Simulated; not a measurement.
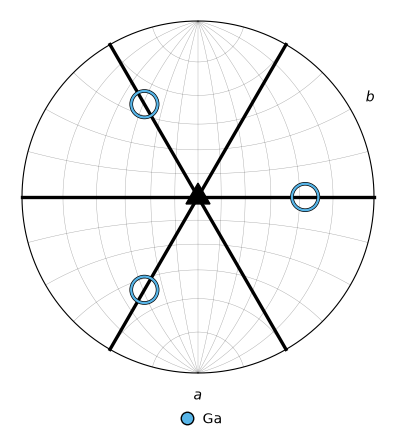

Directions from one sulfur atom at (1/3, 2/3, 0.880) to its bonded neighbours, in stereographic projection down c (filled: above the plane of the page or in it, open: below). Crystal: GaS, coordinates from a relaxation with DFT PBE, scalar-relativistic, plane waves, PAW. Symmetry computed with spglib at a tolerance of 0.002 Å; standard conventional cell.

Neighbours are counted up to 2.77 Å for Ga. The symmetry elements of the site are drawn in: heavy lines are mirror planes (a heavy rim: a mirror in the plane of the page); lens, triangle, square and hexagon are 2-, 3-, 4- and 6-fold axes, a lens in an open square is −4, a triangle in an open hexagon −6; thin dashed diameters join the ends of axes that lie in the page; a small open circle marks inversion.

```
CELL_PARAMETERS angstrom
3.62980 0.00000 0.00000
-1.81490 3.14350 0.00000
0.00000 0.00000 17.77946
ATOMIC_POSITIONS crystal
Ga 0.33333 0.66667 0.31951
Ga 0.66667 0.33333 0.81951
Ga 0.66667 0.33333 0.68049
Ga 0.33333 0.66667 0.18049
S 0.33333 0.66667 0.88041
S 0.66667 0.33333 0.38041
S 0.66667 0.33333 0.11959
S 0.33333 0.66667 0.61959
```

How many neighbours are there, and at what angles?

3: 3 Ga at 2.36 Å. Angles between bonds: 101° (3×).

What is the site's symmetry in the crystal?

Point group 3m (C3v), order 6: one threefold axis, three mirror planes. In P6₃/mmc (No. 194) this is Wyckoff position 4f.

Timing: the PBE cell relaxation behind this (8 atoms in its input) took 29 s on one thread of Arm Neoverse V1, with a peak memory of 0.5 GiB. Command: `dft run input.yaml --threads 1 --pin off --max-ram 2560MiB --backend cpu --events-out ev --progress --plain --runs-dir out`. The host was shared, and the program was a development build.
